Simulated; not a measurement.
## Mending a single-point calculation on AlRu

System: AlRu (Pm-3m, 2 atoms in the cell).
Method of run 1: DFT, PBEsol, plane waves, PAW, Ueff = -5 eV on Ru d, no spin polarisation.

The structure derives from an entry of the Crystallography Open Database. Some settings of this run were made unusual or wrong on purpose. Text and figures count atoms from 1; the logs count them from 0 in places.

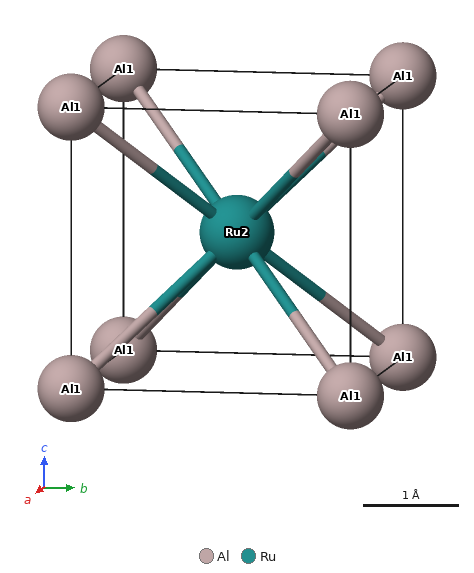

Fig. 1: The input geometry (ball-and-stick view of the cell of the calculation, seen slightly off an axis; atoms are numbered from 1 in the order of the input). Near neighbours in the crystal (not all of them lie inside the picture): Al has 8 Ru at 2.59 Å; Ru has 8 Al at 2.59 Å.

Input, run 1:
```yaml
crystal:
  lattice:
    - [2.9916, 0.0, 0.0]
    - [0.0, 2.9916, 0.0]
    - [0.0, 0.0, 2.9916]
  atoms:
    - { symbol: Al, position: [0.0, 0.0, 0.0] }
    - { symbol: Ru, position: [0.5, 0.5, 0.5] }
basis:
  ecutwfc: 420
kpoints:
  mp_grid: { grid: [16, 16, 16] }
hamiltonian:
  xc: pbesol
  hubbard: { sites: [{ species: Ru, l: d, u_eff: -5.0 }] }
scf:
  occupations: { method: gaussian, width: 0.15 }
  max_iter: 50
output:
  forces: true
  eigenvalues: true
  stress: true
```

Launched with:
```bash
dft run input.yaml --threads 1 --pin off --max-ram 2560MiB --backend cpu --events-out ev --progress --plain --runs-dir out
```

Hardware: 1 thread of Intel Xeon @ 2.70GHz, 189 GiB of memory available, shared host.

Output, shortened to warnings, some set-up lines, iterations and results (run 1):
```
Basis set: ecut = 420 eV, 485 PW (Γ), exchange–correlation on 40×40×40 points (8 copies of the dense FFT grid, shifted against one another)
Symmetry: 48 space group operations
k-points: 165 of 4096
Initial density: superposition of atomic densities (chi_scale 0.1, normalization cell, long waves kept (reshape's long-wave potential 0.00 eV rms))
[...]
SCF iter   1: F=—  HF=-6348.732593 eV  |F-HF|=—  |Δ(HF+E_count)|=         —  Δρ=1.47e-1  dr2=7.40e0  ethr=3.10e-3  ⟨swp⟩=5.0  Hψ=10977  notcnv=0
SCF iter   2: F=—  HF=-6347.049522 eV  |F-HF|=—  |Δ(HF+E_count)|=    1.68e0  Δρ=2.99e-2  dr2=1.36e-1  ethr=3.10e-3  ⟨swp⟩=2.1  Hψ=5814  notcnv=0  defer=21
SCF iter   3: F=—  HF=-6346.963131 eV  |F-HF|=—  |Δ(HF+E_count)|=   8.64e-2  Δρ=1.23e-2  dr2=2.20e-2  ethr=7.15e-4  ⟨swp⟩=1.2  Hψ=3381  notcnv=0  defer=14
SCF iter   4: F=—  HF=-6346.947256 eV  |F-HF|=—  |Δ(HF+E_count)|=   1.59e-2  Δρ=2.27e-3  dr2=1.26e-3  ethr=1.16e-4  ⟨swp⟩=2.6  Hψ=3510  notcnv=0  defer=14
SCF iter   5: F=—  HF=-6346.946961 eV  |F-HF|=—  |Δ(HF+E_count)|=   2.95e-4  Δρ=1.70e-4  dr2=4.05e-6  ethr=6.61e-6  ⟨swp⟩=2.6  Hψ=3431  notcnv=0  defer=14
SCF iter   6: F=—  HF=-6346.946961 eV  |F-HF|=—  |Δ(HF+E_count)|=   3.46e-7  Δρ=4.66e-5  dr2=4.90e-7  ethr=2.13e-8  ⟨swp⟩=2.2  Hψ=2956  notcnv=0  defer=14
SCF iter   7: F=-6346.946961 eV  HF=-6346.946961 eV  |F-HF|=5.97e-9  |Δ(HF+E_count)|=   1.61e-8  Δρ=5.11e-6  dr2=6.62e-9  ethr=5.26e-10  ⟨swp⟩=5.5  Hψ=10754  notcnv=0
SCF 1 converged in 7 iterations: F = -6346.946961 eV  dr2 = 6.62e-9
SCF converged after 7 iterations
Free energy (F): -6346.946961 eV
Harris-Foulkes:  -6346.946961 eV  (|F-HF|=5.97e-9)
Internal energy: -6346.926867 eV  (E = F + TS)
E sigma→0 (E₀):  -6346.936914 eV
Entropy (-TS):   -0.020094 eV (-10.047 meV/atom)
Fermi energy:    16.668999 eV
--- Per-component energies (eV) ---
  E_band       = -121.370301
  E_kinetic    = 539.973276
  E_local      = -1786.135298  (includes V_loc(G=0)·N_el)
  E_nonlocal   = 354.920639
  E_hartree    = 628.464993
  E_xc         = -230.325692
  E_vxc        = -269.689888  (∫ρ·V_xc dr)
  E_hubbard    = -4.766891  (on-site DFT+U / exact-exchange correction)
  E_vhub       = 8.977310  (the Hubbard potential's part of the band-sum identity)
  E_paw        = -3854.506364  (= ΣΔE_a)
  E_vpaw       = -226.350160  (= ΣTr[D̂ρ^β])
  E_aug_tail   = -0.000188  (compensation charges beyond the density's cutoff)
  E_ewald      = -1994.823776
  E_core_change = 0.272435  (= ΣΔE_core)
  E_smearing   = -0.020094  (= −TS)
  E_closure    = 0.000000  (closes the sum)
  Σ components = -6346.946961   (vs F -6346.946961, Δ=0.00e0)
--- Forces (eV/Å), atoms counted from 1 ---
  atom   1  Al    -0.00000000     0.00000000    -0.00000000
  atom   2  Ru     0.00000000     0.00000000     0.00000000
  max |Σ_I F_I| component: 4.11e-30 eV/Å
--- Stress (GPa, compression-positive) ---
        0.781019      -0.000000       0.000000
        0.000000       0.781019       0.000000
        0.000000       0.000000       0.781019
  P = ⅓ Tr σ = 0.7810 GPa (7.810 kbar)
Occupation matrices written to [file]
```

### What went wrong, and how is the input to be mended?

The input was spoiled on purpose: an enormous or negative U (`hamiltonian.hubbard`). Such a U lies far outside the physical range. The program still converged; that alone doesn't make its numbers results for the intended system.

A run of the same system that converges differs from this input as follows (lines with − go, lines with + come):
```diff
-  hubbard: { sites: [{ species: Ru, l: d, u_eff: -5.0 }] }
-  max_iter: 50
```

Output, shortened to warnings, some set-up lines, iterations and results (run 2):
```
Basis set: ecut = 420 eV, 485 PW (Γ), exchange–correlation on 40×40×40 points (8 copies of the dense FFT grid, shifted against one another)
Symmetry: 48 space group operations
k-points: 165 of 4096
Initial density: superposition of atomic densities (neutral atoms: chi_scale 0, normalization atom), corrected by the library's trained network
[...]
SCF iter   1: F=—  HF=-6342.314866 eV  |F-HF|=—  |Δ(HF+E_count)|=         —  Δρ=8.79e-3  dr2=2.45e-2  ethr=1.77e-3  ⟨swp⟩=5.0  Hψ=11348  notcnv=0
SCF iter   2: F=—  HF=-6342.311581 eV  |F-HF|=—  |Δ(HF+E_count)|=   3.28e-3  Δρ=5.03e-3  dr2=8.97e-3  ethr=1.29e-4  ⟨swp⟩=1.1  Hψ=3641  notcnv=0
SCF iter   3: F=—  HF=-6342.309657 eV  |F-HF|=—  |Δ(HF+E_count)|=   1.92e-3  Δρ=5.43e-4  dr2=7.75e-5  ethr=4.72e-5  ⟨swp⟩=2.4  Hψ=3293  notcnv=0
SCF iter   4: F=—  HF=-6342.309557 eV  |F-HF|=—  |Δ(HF+E_count)|=   9.99e-5  Δρ=1.19e-4  dr2=3.15e-6  ethr=4.08e-7  ⟨swp⟩=2.0  Hψ=3444  notcnv=0
SCF iter   5: F=-6342.309557 eV  HF=-6342.309557 eV  |F-HF|=4.68e-9  |Δ(HF+E_count)|=   2.87e-7  Δρ=9.31e-6  dr2=1.33e-8  ethr=1.66e-8  ⟨swp⟩=2.5  Hψ=3588  notcnv=0
SCF iter   6: F=-6342.309557 eV  HF=-6342.309557 eV  |F-HF|=4.82e-11  |Δ(HF+E_count)|=  5.71e-10  Δρ=7.84e-7  dr2=8.18e-11  ethr=7.00e-11  ⟨swp⟩=2.1  Hψ=7362  notcnv=0
SCF 1 converged in 6 iterations: F = -6342.309557 eV  dr2 = 8.18e-11
SCF converged after 6 iterations
Free energy (F): -6342.309557 eV
Harris-Foulkes:  -6342.309557 eV  (|F-HF|=4.82e-11)
Internal energy: -6342.290485 eV  (E = F + TS)
E sigma→0 (E₀):  -6342.300021 eV
Entropy (-TS):   -0.019072 eV (-9.536 meV/atom)
Fermi energy:    16.008235 eV
--- Per-component energies (eV) ---
  E_band       = -121.774841
  E_kinetic    = 543.011566
  E_local      = -1799.030140  (includes V_loc(G=0)·N_el)
  E_nonlocal   = 356.539078
  E_hartree    = 637.761700
  E_xc         = -230.676273
  E_vxc        = -270.178821  (∫ρ·V_xc dr)
  E_paw        = -3855.344885  (= ΣΔE_a)
  E_vpaw       = -227.639406  (= ΣTr[D̂ρ^β])
  E_aug_tail   = -0.000190  (compensation charges beyond the density's cutoff)
  E_ewald      = -1994.823776
  E_core_change = 0.272435  (= ΣΔE_core)
  E_smearing   = -0.019072  (= −TS)
  E_closure    = 0.000000  (closes the sum)
  Σ components = -6342.309557   (vs F -6342.309557, Δ=0.00e0)
--- Forces (eV/Å), atoms counted from 1 ---
  atom   1  Al    -0.00000000     0.00000000     0.00000000
  atom   2  Ru     0.00000000     0.00000000     0.00000000
  max |Σ_I F_I| component: 9.70e-30 eV/Å
--- Stress (GPa, compression-positive) ---
       -3.231874       0.000000       0.000000
        0.000000      -3.231874       0.000000
        0.000000       0.000000      -3.231874
  P = ⅓ Tr σ = -3.2319 GPa (-32.319 kbar)
```

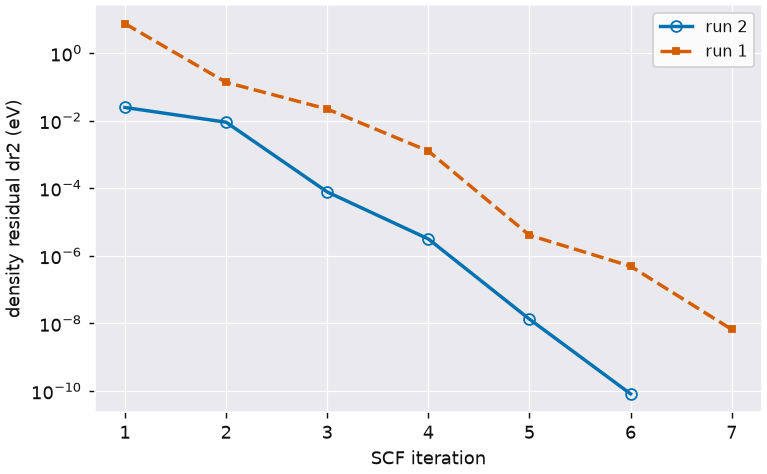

Fig. 2: Convergence of the two runs: density residual dr2 against the SCF iteration. Run 2 takes 6 iterations in all, and run 1 takes 7.

The two runs side by side:

| quantity | run 1 | run 2 |
| --- | --- | --- |
| outcome | converged | converged |
| free energy per atom (eV) | −3173.4735 | −3171.1548 |
| energy per atom, smearing taken to zero (eV) | −3173.4685 | −3171.1500 |
| gap on the mesh (eV) | 0.00 | 0.00 |
| pressure (GPa) | 0.78 | −3.23 |
| largest force (eV/Å) | 0.000 | 0.000 |
| SCF iterations | 7 | 6 |
| irreducible k-points | 165 | 165 |
| plane waves at Γ | 485 | 485 |
| wall time (shared host) | 5.4 s | 3.1 s |

The total energies belong to different models, so their difference says nothing on which is more stable or more accurate. The pressure goes from 0.78 to −3.23 GPa. The SCF takes 6 iterations against 7. On the same kind of shared host run 2 took about 0.57 times as long. The two runs start from different initial densities, which also moves the count.
